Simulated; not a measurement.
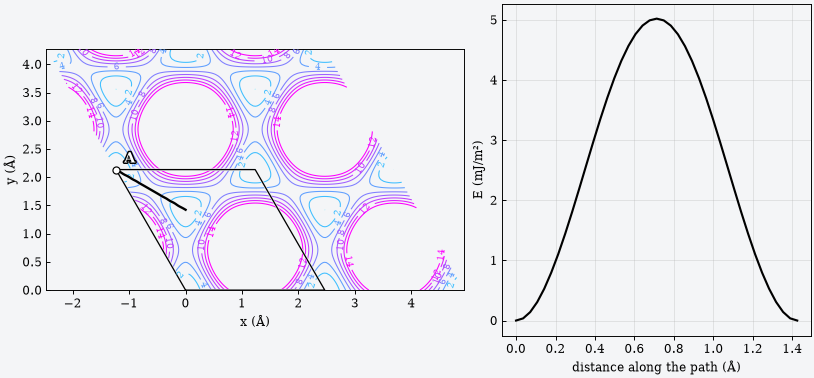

A bilayer of two C sheets, the upper one turned by 180 degrees about the normal (4 atoms in the cell). The upper layer of a bilayer is slid over the lower one; relaxed at each slide: the heights of all atoms; the origin of the map has C3 above C1. Places are given modulo a cell vector. The map is drawn in real space over the plane of the slide. The scan uses a 6 × 6 grid; 7 points were computed and 29 follow by symmetry. Energies: mJ/m², counted from the lowest grid point. Level of theory: DFT PBE+D3(BJ), scalar-relativistic, plane waves, PAW. Settings: cutoff 420 eV, k-mesh 15×15×1, gaussian smearing 0.1 eV, no spin polarisation.

The picture shows contour lines labelled in mJ/m² (none above 14), a line along the lowest path, the outline of one cell of the 2 × 2 shown, the energy along the path at the right, the start A. Between grid points the surface is interpolated.

**Describe the path and its barrier.**

The easiest path leads from the well at (0/6, 0/6) of the cell vectors to a well of about the same depth at (2/6, 4/6) of the cell vectors. Its highest point lies about 5 mJ/m² above the bottom of the first well on the interpolated surface, at (1/6, 5/6) of the cell vectors. This is the barrier on the constrained surface; relaxing the other coordinates would change it.

PAW datasets: the set soft_1.

A run of the calculation behind this (4 atoms in its input) took 12 min of wall time on one thread of Arm Neoverse N1. Command: `dft run input.yaml --threads 1 --pin off --max-ram 3072MiB --backend cpu --events-out ev --progress --plain --runs-dir out`. The host was shared, so the time is rough. The program was a development build.
